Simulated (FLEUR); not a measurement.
System: TiAl (space group P4/mmm).

Calculation (FLEUR MaX-R8.1 (later development tree)): all-electron LAPW DFT, no spin polarisation; energies at scaled volumes of the given cell, shape and fractions fixed, counted from the fit's minimum, third-order Birch-Murnaghan fit. All runs: no spin polarisation.

- k mesh: 9×9×7
- occupations: Fermi–Dirac
- smearing width: 0.05 eV
- potentials: all electron

Predict the energy against volume, with one curve for each functional. The cases: PBEsol; SCAN; r2SCAN.

The fitted equilibrium volumes, smallest first, are PBEsol 15.784, SCAN 16.015, r2SCAN 16.073 Å³/atom. The fitted bulk moduli, smallest first, are PBEsol 120.5, r2SCAN 120.8, SCAN 121.2 GPa.

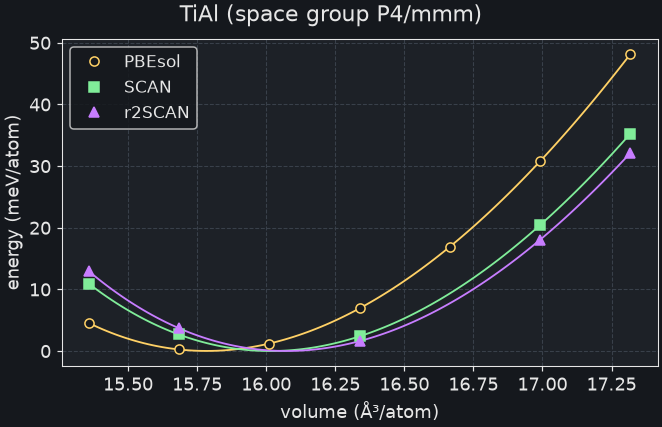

Caveats: the atomic fractions, and in a volume scan the shape, are frozen while scaling, which makes layered, chain and framework solids too stiff.
